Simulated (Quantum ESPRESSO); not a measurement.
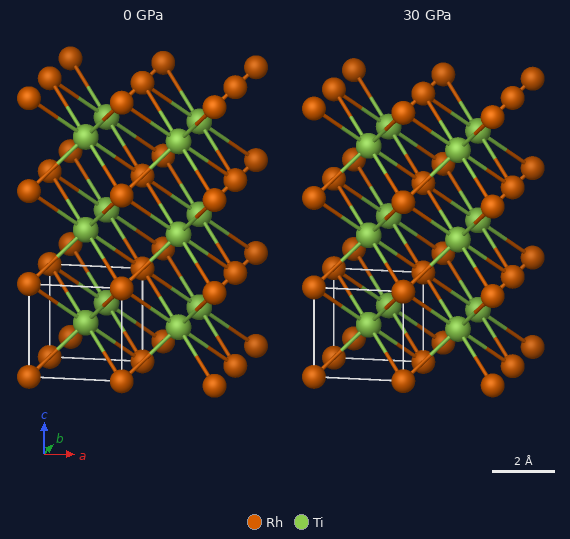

Crystalline TiRh (set up in Pm-3m), relaxed (cell and atoms) at several target pressures. The picture shows the first and the last member. Style: ball-and-stick. Shown: the cell of the calculation, repeated 2 × 2 × 3 with one cell outlined, slightly off an axis.

Computed with Quantum ESPRESSO 7.5: PBEsol, GBRV 1.5 PBEsol. (plane-wave cutoff 707.5 eV; k-point mesh 9 × 9 × 9; occupations fermi-dirac; smearing width 0.05 eV; no spin polarisation)

```
pressure (GPa)  volume (Å³/atom)  a (Å)
             0            14.490  3.072
             2            14.355  3.062
             5            14.164  3.048
            10            13.872  3.027
            20                 ?      ?
            30            12.942  2.958
```

### Fill in the missing row.

Murnaghan's form V = V₀(1 + B′P/B₀)^(−1/B′), with V₀ = 14.490 Å³ from the row at zero pressure, fits the other rows with B₀ = 210 GPa and B′ = 4.01 (largest miss 0.001 Å³). At 20 GPa it gives 14.490 × (1 + 4.01 × 20/210)^(−1/4.01) = 13.367 Å³ per atom. The calculation gives 13.368 Å³/atom (a = 2.990 Å). The estimate is 0.001 Å³/atom too low. From the first member to the last: Ti–Ti 3.072 → 2.958 Å, Rh–Ti 2.660 → 2.562 Å.

The whole series:

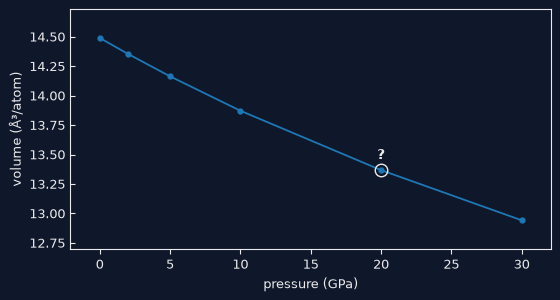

Each member starts from this one structure; whether another phase lies lower wasn't checked.

Run times: 6 timed runs behind this (PBEsol cell relaxation; inputs of 2 atoms) took 52 to 66 s of wall time each (median 59 s), on 2 MPI ranks of Arm Neoverse V2. Launch command: `OMP_NUM_THREADS=1 mpirun -n 2 pw.x -nk 2 -in pw.in > pw.out`. The hosts were shared with other jobs, which can slow a run.
